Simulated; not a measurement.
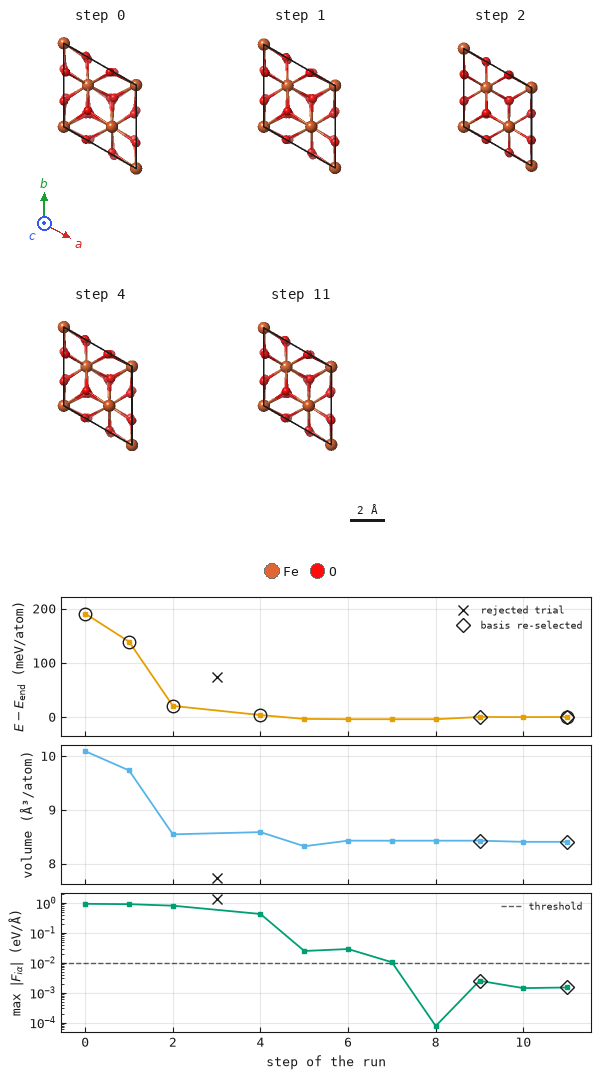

Frames of a relaxation of a crystal of Fe$_{2}$O$_{3}$ (set up in R-3c), marked on the history of the run. A ball-and-stick model of the conventional cell (3 times the calculation's cell), seen along the c axis. Lengths and directions refer to the drawn axes.

The run lets cell and atoms move.

Computed with Kohn-Sham DFT of a periodic cell, PBEsol, built-in PAW.

Input
```yaml
crystal:
  lattice:
    - [2.519, 1.4543453281, 4.5906666667]
    - [-2.519, 1.4543453281, 4.5906666667]
    - [0.0, -2.9086906562, 4.5906666667]
  atoms:
    - { symbol: Fe, position: [0.3553, 0.3553, 0.3553], spin: 3.0 }
    - { symbol: Fe, position: [0.1447, 0.1447, 0.1447], spin: 3.0 }
    - { symbol: Fe, position: [0.6447, 0.6447, 0.6447], spin: 3.0 }
    - { symbol: Fe, position: [0.8553, 0.8553, 0.8553], spin: 3.0 }
    - { symbol: O, position: [0.5559, 0.25, 0.9441] }
    - { symbol: O, position: [0.25, 0.9441, 0.5559] }
    - { symbol: O, position: [0.9441, 0.5559, 0.25] }
    - { symbol: O, position: [0.4441, 0.75, 0.0559] }
    - { symbol: O, position: [0.75, 0.0559, 0.4441] }
    - { symbol: O, position: [0.0559, 0.4441, 0.75] }
hamiltonian:
  xc: pbesol
  pseudopotentials: { kind: paw }
magnetization:
  spin_polarized: true
kpoints:
  mp_grid: { grid: [7, 7, 7] }
scf:
  occupations: { method: fermi_dirac, width: 0.05 }
output:
  forces: true
  stress: true
  eigenvalues: true
  write_density: true
  write_potential: true
  elf: true
  volumetric_format: npy
relax:
  f_tol: 0.01
  max_steps: 40
  cell: { stress_tol: 0.05 }
```

Run as
```bash
dft run input.yaml --threads 4 --pin off --max-ram 11264MiB --backend cpu --events-out ev --progress --plain --runs-dir out
```

Question: Describe the path.

Answer: Over 8 accepted moves (11 points after the start) the energy falls by 191 meV per atom. Largest force component: 0.95 eV/Å at the start, 0.0015 eV/Å at the end. The pressure goes from −12.92 to −0.01 GPa. The line search rejected the trial step at point 3 of the run, counted from 0. The SCF was repeated twice at an unchanged geometry on a basis and grid sized afresh for the cell, which shifted the energy by 4.1 meV per atom at most. The largest moves relative to the cell, 0.13 Å, are those of Fe atoms. By element the largest moves are Fe 0.13 Å, O 0.04 Å. The drawn cell changes as follows: a = b 5.038 → 4.698 Å (−6.8 %), c 13.772 → 13.191 Å (−4.2 %); the volume changes by −16.7 %. Among the contacts that change: Fe–Fe 2.900 → 2.516 Å, Fe–O 2.116 → 1.938 Å, Fe–O 1.946 → 1.868 Å. Bond angles that change, for instance: O–Fe–O 162.2° → 169.5°, O–Fe–O 102.5° → 96.9°, Fe–O–Fe 86.5° → 80.9°. The space group stays R-3c (No. 167). Energy changes below include the shifts from bases selected anew. From step 0 to 1: Fe atoms move most (0.05 Å), volume −3.6 %, energy −51.8 meV per atom. From step 1 to 2: Fe atoms move most (0.14 Å), volume −12.2 %, energy −119 meV per atom. From step 2 to 4: Fe atoms move most (0.09 Å), volume +0.5 %, energy −16.9 meV per atom. From step 4 to 11: Fe atoms move most (0.03 Å), volume −2.1 %, energy −3.6 meV per atom.

```csv
step,"E − E(0), meV/atom","largest force component, eV/Å","pressure, GPa","volume, Å³/atom",note
0,0.00,0.9474,-12.92,10.091,
1,-51.80,0.9238,-14.03,9.732,
2,-170.34,0.8213,-5.46,8.543,
3,-116.21,1.3431,33.34,7.733,rejected
4,-187.24,0.4332,-4.73,8.584,
5,-194.34,0.0250,3.63,8.322,
6,-194.89,0.0291,-0.04,8.426,
7,-194.90,0.0105,0.00,8.425,
8,-194.90,0.0001,0.00,8.425,
9,-190.77,0.0025,-0.75,8.425,"same geometry, new basis"
10,-190.97,0.0014,0.01,8.404,
11,-190.81,0.0015,-0.01,8.404,"same geometry, new basis"
```

Run time: the PBEsol cell relaxation behind this (10 atoms in its input) took 2.7 min of wall time on 4 threads of Arm Neoverse V2, with a peak memory of 0.8 GiB. The host was shared, and the program was a development build.
